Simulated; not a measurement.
# Single-point calculation of NbN (part 1 of 2)

The run: single-point calculation of NbN (slab, 24 atoms in the cell). Method and program: DFT PBE+D3(BJ), scalar-relativistic, plane waves, PAW, no spin polarisation.

The structure derives from an entry of the Crystallography Open Database. It belongs to a series of runs on one base structure; here: the slab at its places in the relaxed adsorbed structure. Figures and captions count atoms from 1; the log counts them from 0 in places.

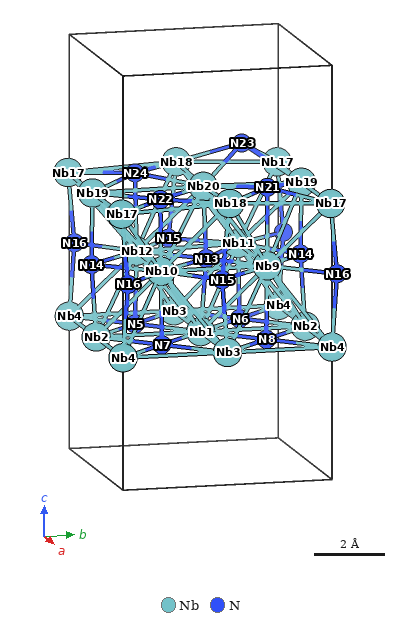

The input geometry (ball-and-stick view of the cell of the calculation, with the vacuum cut short, seen slightly off an axis; atoms are numbered from 1 in the order of the input). An atom can appear more than once, as a periodic image.

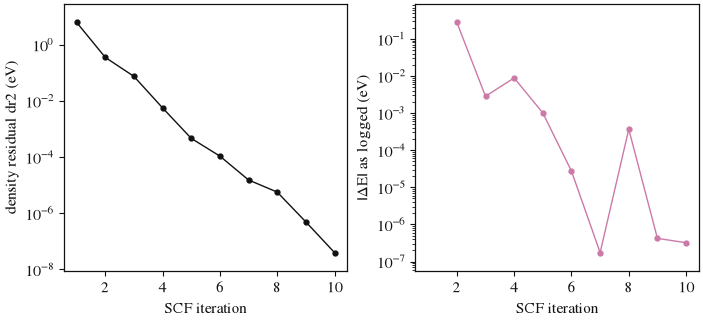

Convergence of the self-consistent field: density residual dr2 and size of the energy change against the SCF iteration. The residual falls at every step.

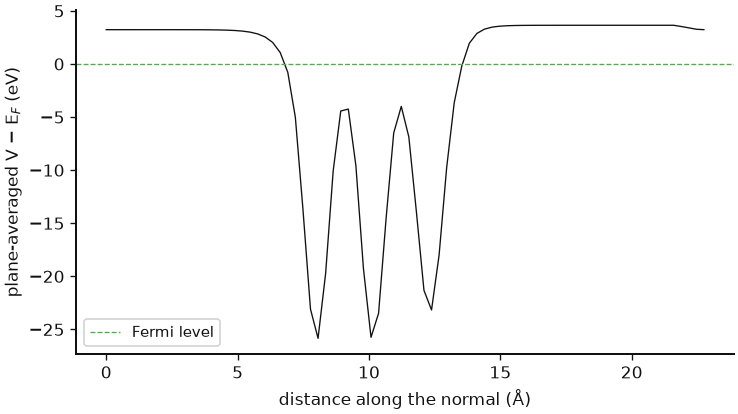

Plane average of the electrostatic potential energy of an electron across the cell, from the Fermi level. The vacuum level lies 3.64 eV above the Fermi level on the upper side and 3.23 eV on the lower.

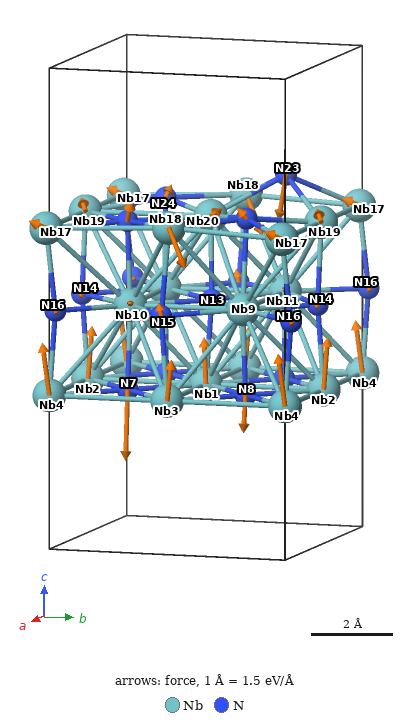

Forces on the atoms as orange arrows (ball-and-stick view of the cell of the calculation, with the vacuum cut short, seen slightly off an axis; atoms are numbered from 1 in the order of the input); the smallest are left out. The largest act on N7 (2.68 eV/Å); Nb4 (2.02 eV/Å); Nb2 (1.99 eV/Å); N23 (1.84 eV/Å), among others. The geometry is not a stationary point of this energy.

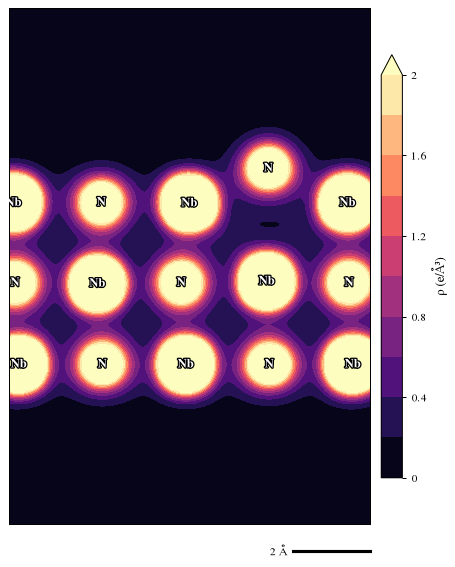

Valence pseudo-density on the (110) plane of the calculation cell, a cut from vacuum to vacuum. Atoms in the plane: Nb and N. Nb–N (2.10 Å): ρ is about 0.71 e/Å³ halfway. Nb–N (2.12 Å): the density is about 0.66 e/Å³ at the midpoint. Nb–N (2.17 Å): the density is about 0.58 e/Å³ at the midpoint. Nb–N (2.21 Å): the density is about 0.54 e/Å³ at the midpoint. Nb–N (2.27 Å): the density is about 0.51 e/Å³ at the midpoint. The density dies away to nearly zero in the vacuum. The plotted fields are those of the smooth pseudo-waves, so they aren't physical inside the PAW spheres.

The input and output of the run follow.

### Input
```yaml
crystal:
  lattice:
    - [6.2011598394, 0.0, 0.0]
    - [0.0, 6.2011598394, 0.0]
    - [0.0, 0.0, 23.0355821737]
  atoms:
    - { symbol: Nb, position: [0.5, 0.5, 0.3472888134] }
    - { symbol: Nb, position: [0.5, 0.0, 0.3472888134] }
    - { symbol: Nb, position: [0.0, 0.5, 0.3472888134] }
    - { symbol: Nb, position: [0.0, 0.0, 0.3472888134] }
    - { symbol: "N", position: [0.25, 0.25, 0.3472888134] }
    - { symbol: "N", position: [0.25, 0.75, 0.3472888134] }
    - { symbol: "N", position: [0.75, 0.25, 0.3472888134] }
    - { symbol: "N", position: [0.75, 0.75, 0.3472888134] }
    - { symbol: Nb, position: [0.7757910192, 0.7474475562, 0.4422905674] }
    - { symbol: Nb, position: [0.7238594641, 0.2532772213, 0.4392450995] }
    - { symbol: Nb, position: [0.2323266324, 0.7476745222, 0.4419453068] }
    - { symbol: Nb, position: [0.2722390457, 0.2515545365, 0.4410589194] }
    - { symbol: "N", position: [0.5035606389, 0.5260170181, 0.4401429434] }
    - { symbol: "N", position: [0.505100845, -0.0239011927, 0.4400274149] }
    - { symbol: "N", position: [-0.0008567551, 0.4744317043, 0.4400859541] }
    - { symbol: "N", position: [-0.0022469209, 0.0248847657, 0.4401973426] }
    - { symbol: Nb, position: [0.0119641361, -0.0094520126, 0.5309020058] }
    - { symbol: Nb, position: [0.006792926, 0.5093468436, 0.5372013728] }
    - { symbol: Nb, position: [0.4877635704, -0.0145970999, 0.5301639721] }
    - { symbol: Nb, position: [0.4846871612, 0.516327994, 0.5313332342] }
    - { symbol: "N", position: [0.7504627556, 0.7545595666, 0.5408427253] }
    - { symbol: "N", position: [0.7397679407, 0.245408459, 0.5317469783] }
    - { symbol: "N", position: [0.2537539813, 0.7594033465, 0.5707903648] }
    - { symbol: "N", position: [0.2541860218, 0.248703603, 0.5397188491] }
basis:
  ecutwfc: 420
kpoints:
  mp_grid: { grid: [3, 3, 1] }
hamiltonian:
  xc: pbe
  dispersion: d3bj
scf:
  occupations: { method: gaussian, width: 0.1 }
output:
  forces: true
  eigenvalues: true
  write_density: true
  volumetric_format: npy
efield:
  axis: 3
  dipole_correction: true
  ramp_width: 0.04
```

Launched with:
```bash
dft run input.yaml --threads 4 --pin off --max-ram 10240MiB --backend cpu --events-out ev --progress --plain --runs-dir out
```

### What the program printed
```
Engine: dft, x86_64-unknown-linux-gnu
Pseudopotentials: kind: paw
Pseudopotential: Nb, paw, valence charge 13, recommended cutoff 420 eV (normal), Nb.paw
Pseudopotential: N, paw, valence charge 5, recommended cutoff 420 eV (normal), N.paw
Functional definition: PBE
  parameter kappa = 0.804
  parameter beta = 0.06672455060314922
  exchange = pbe_x(kappa = kappa, mu = beta*pi^2/3)
  correlation = pbe_c(beta = beta)
Crystal: 24 atoms, lattice volume = 885.819 Å³
Basis set: ecut = 420 eV, 17393 PW (Γ), exchange–correlation on 90×90×320 points (8 copies of the dense FFT grid, shifted against one another)
Bands: 132, of which v1, the nominal top of the filled ones, is band 108 counted from 1 (107 counted from 0)
Symmetry: 1 space group operations
Space group: P1 (ITA 1), of the structure as read, at distance tolerance 9.6e-5 Å
k-points: 5 of 9 (time reversal used)
Non-local potential: Nb, projectors of the file, l = 0: 3, l = 1: 2, l = 2: 2, l = 3: 1
Non-local potential: N, projectors of the file, l = 0: 2, l = 1: 2, l = 2: 1
PAW form: soft (Blöchl's): semilocal exchange-correlation on the pseudo side does not see the compensation charge
PAW one-centre angular grid: Nb, 590 points (default); XC on 64 Gauss nodes
PAW one-centre angular grid: N, 110 points (default); XC on 64 Gauss nodes
Initial density: superposition of atomic densities (neutral atoms: chi_scale 0, normalization atom), corrected by the library's trained network
Initial wavefunctions: pseudopotential atomic-orbital guess
Functional: x = pbe(κ = 0.804, μ = 0.2195149727645171), c = pbe(β = 0.06672455060314922)
SCF iter   1: F=—  HF=-59260.150172 eV  |F-HF|=—  |Δ(HF+E_count)|=         —  Δρ=8.64e-3  dr2=6.19e0  ethr=1.77e-3  p=-0.009 e·Å  D=-1.80e-3 V/Å  ΔV_dip=0.04 eV  dr2_dipole=1.53e0  V_vac-E_F(+/−)=3.63/3.59 eV  ⟨swp⟩=6.8  Hψ=2984  notcnv=0
efield: sawtooth ramp at fractional position 0.9390 (placed from the atoms, in the widest stretch of the axis that holds none; the zero of the levels goes with the place), width 0.0400; the density the first Hamiltonian is built on has a dipole p = -0.009 e·Å; the dipole correction subtracts the counter field D = -1.80e-3 V/Å, which shifts the + side's vacuum level by +0.04 eV against the − side's; the planar-averaged density in the ramp window peaks in size at 1.3e-5 e/Å³
preconditioner: auto → LDOS  [metal: Δε(μ)=0.058 eV  Ē_g=8.058 eV  σ=0.100 eV  W_gap=0.31  n_scr=130 (ndim 8)  ℏωp=13.7 eV  f_vac=0.639  D(μ)=16.67/eV (n_scr^D=92)  β→1.0]
SCF iter   2: F=—  HF=-59259.872001 eV  |F-HF|=—  |Δ(HF+E_count)|=   2.78e-1  Δρ=3.14e-3  dr2=3.52e-1  ethr=1.77e-3  p=-0.051 e·Å  D=-1.04e-2 V/Å  ΔV_dip=0.24 eV  dr2_dipole=1.03e-1  V_vac-E_F(+/−)=3.64/3.40 eV  ⟨swp⟩=2.0  Hψ=801  notcnv=0  defer=68
SCF iter   3: F=—  HF=-59259.869156 eV  |F-HF|=—  |Δ(HF+E_count)|=   2.84e-3  Δρ=1.85e-3  dr2=7.42e-2  ethr=1.63e-4  p=-0.074 e·Å  D=-1.52e-2 V/Å  ΔV_dip=0.35 eV  dr2_dipole=1.01e-2  V_vac-E_F(+/−)=3.67/3.32 eV  ⟨swp⟩=2.6  Hψ=1098  notcnv=0  defer=68
SCF iter   4: F=—  HF=-59259.860323 eV  |F-HF|=—  |Δ(HF+E_count)|=   8.83e-3  Δρ=5.92e-4  dr2=5.61e-3  ethr=3.43e-5  p=-0.079 e·Å  D=-1.62e-2 V/Å  ΔV_dip=0.37 eV  dr2_dipole=1.52e-4  V_vac-E_F(+/−)=3.65/3.27 eV  ⟨swp⟩=2.2  Hψ=970  notcnv=0  defer=68
SCF iter   5: F=—  HF=-59259.859318 eV  |F-HF|=—  |Δ(HF+E_count)|=   1.01e-3  Δρ=1.60e-4  dr2=4.63e-4  ethr=2.60e-6  p=-0.083 e·Å  D=-1.69e-2 V/Å  ΔV_dip=0.39 eV  dr2_dipole=1.05e-4  V_vac-E_F(+/−)=3.65/3.26 eV  ⟨swp⟩=3.0  Hψ=1135  notcnv=0  defer=68
SCF iter   6: F=—  HF=-59259.859345 eV  |F-HF|=—  |Δ(HF+E_count)|=   2.73e-5  Δρ=6.86e-5  dr2=1.08e-4  ethr=2.14e-7  p=-0.085 e·Å  D=-1.74e-2 V/Å  ΔV_dip=0.40 eV  dr2_dipole=1.21e-5  V_vac-E_F(+/−)=3.65/3.25 eV  ⟨swp⟩=2.0  Hψ=1020  notcnv=0  defer=68
SCF iter   7: F=—  HF=-59259.859345 eV  |F-HF|=—  |Δ(HF+E_count)|=   1.74e-7  Δρ=2.54e-5  dr2=1.53e-5  ethr=5.01e-8  p=-0.086 e·Å  D=-1.77e-2 V/Å  ΔV_dip=0.41 eV  dr2_dipole=9.41e-7  V_vac-E_F(+/−)=3.65/3.24 eV  ⟨swp⟩=2.4  Hψ=1027  notcnv=0  defer=68
SCF iter   8: F=—  HF=-59259.858979 eV  |F-HF|=—  |Δ(HF+E_count)|=   3.66e-4  Δρ=1.45e-5  dr2=5.67e-6  ethr=7.09e-9  p=-0.088 e·Å  D=-1.79e-2 V/Å  ΔV_dip=0.41 eV  dr2_dipole=3.01e-7  V_vac-E_F(+/−)=3.64/3.23 eV  ⟨swp⟩=3.0  Hψ=1190  notcnv=0  defer=68
SCF iter   9: F=—  HF=-59259.858980 eV  |F-HF|=—  |Δ(HF+E_count)|=   4.20e-7  Δρ=5.12e-6  dr2=4.93e-7  ethr=2.63e-9  p=-0.088 e·Å  D=-1.80e-2 V/Å  ΔV_dip=0.41 eV  dr2_dipole=1.04e-8  V_vac-E_F(+/−)=3.64/3.23 eV  ⟨swp⟩=2.0  Hψ=860  notcnv=0  defer=68
SCF iter  10: F=-59259.858980 eV  HF=-59259.858980 eV  |F-HF|=6.96e-8  |Δ(HF+E_count)|=   3.21e-7  Δρ=1.66e-6  dr2=3.99e-8  ethr=4.63e-11  p=-0.088 e·Å  D=-1.80e-2 V/Å  ΔV_dip=0.41 eV  dr2_dipole=5.17e-10  V_vac-E_F(+/−)=3.64/3.23 eV  ⟨swp⟩=18.8  Hψ=3590  notcnv=0
SCF 1 converged in 10 iterations: F = -59259.858980 eV  dr2 = 3.99e-8
  greatest PAW one-centre occupation: 0.998 electrons in one spin orbital (limit 2), on the Nb atom at site 9 (counted from 0), in its partial waves of l = 0
SCF converged after 10 iterations
Free energy (F): -59259.858980 eV
Harris-Foulkes:  -59259.858980 eV  (|F-HF|=6.96e-8)
Internal energy: -59259.775554 eV  (E = F + TS)
E sigma→0 (E₀):  -59259.817267 eV
Entropy (-TS):   -0.083426 eV (-3.476 meV/atom)
Fermi energy:    3.418353 eV
Dipole field:    D = -0.017994 V/Å  (p = -0.088086 e·Å, saw-weighted, corrected)
Work function:   Φ+ = 3.6446 eV   Φ− = 3.2301 eV
Levels:          The Fermi level and band energies are counted from a zero that moves with the ramp; work functions are not
--- Per-component energies (eV) ---
  E_band       = -3716.752154
  E_kinetic    = 6295.629780
  E_local      = -230559.257357  (includes V_loc(G=0)·N_el)
  E_nonlocal   = 1968.304592
  E_hartree    = 111779.807551
  E_xc         = -2827.992808
  E_vxc        = -3473.279647  (∫ρ·V_xc dr)
  E_paw        = -38398.701252  (= ΣΔE_a)
  E_vpaw       = -1506.174005  (= ΣTr[D̂ρ^β])
  E_aug_tail   = 0.001193  (compensation charges beyond the density's cutoff)
  E_efield     = 0.000793  (sawtooth field / dipole correction)
  E_vefield    = -1.576064  (∫n·V_field dr)
  E_ewald      = 92490.593007
  E_disp       = -8.161051  (pairwise vdW)
  E_smearing   = -0.083426  (= −TS)
  E_closure    = 0.000000  (closes the sum)
  Σ components = -59259.858980   (vs F -59259.858980, Δ=0.00e0)
```

Time and hardware: a run of the PBE+D3(BJ) single point behind this (24 atoms in its input) needed 19 s of wall time on 4 threads of Arm Neoverse V2, with a peak memory of 2.2 GiB. The host was shared with other jobs. The program was a development build.
